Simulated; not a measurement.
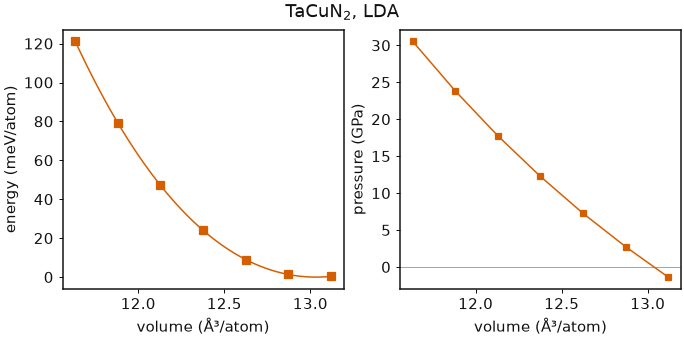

The figure shows the energy and pressure against volume for TaCuN₂, space group R-3m (No. 166).

Structure:
```yaml
crystal:
  lattice:
    - [1.56800, 0.90529, 5.81267]
    - [-1.56800, 0.90529, 5.81267]
    - [0.00000, -1.81057, 5.81267]
  atoms:
    - { symbol: Ta, position: [0.50000, 0.50000, 0.50000] }
    - { symbol: Cu, position: [0.00000, 0.00000, 0.00000] }
    - { symbol: N, position: [0.88100, 0.88100, 0.88100] }
    - { symbol: N, position: [0.11900, 0.11900, 0.11900] }
```

Method: all-electron LAPW DFT, no spin polarisation; energies at scaled volumes of the given cell, shape and fractions fixed, counted from the fit's minimum, third-order Birch-Murnaghan fit. Level: LDA.

```tsv
setting	value
k mesh	10×10×10
occupations	Fermi–Dirac
smearing width	0.05 eV
potentials	all electron LAPW, scalar relativistic
program settings	basis error eV/atom 0.002
```

**Give the fitted equation-of-state parameters.**

A third-order Birch–Murnaghan fit gives V0 = 13.03 Å³/atom, B0 = 213 GPa and B′ = 4.1.

**What does the pressure do across the range?**

It falls from 30.55 GPa at volume 11.63 Å³/atom to −1.36 GPa at 13.12 Å³/atom, and changes sign near 13.04 Å³/atom.

Caveats: the atomic fractions, and in a volume scan the shape, are frozen while scaling, which makes layered, chain and framework solids too stiff.

The computed values:

```csv
volume (Å³/atom),energy (meV/atom),pressure (GPa)
11.63,121,30.55
11.88,79,23.84
12.13,47,17.76
12.38,24,12.26
12.62,9,7.27
12.87,1,2.75
13.12,0,-1.36
```

Time and hardware: a run of the LDA equation of state behind this (4 atoms in its input) took 5.8 min on 2 threads of Intel Xeon Platinum 8488C (Sapphire Rapids). The host was shared, so the time is rough. The program was a development build.
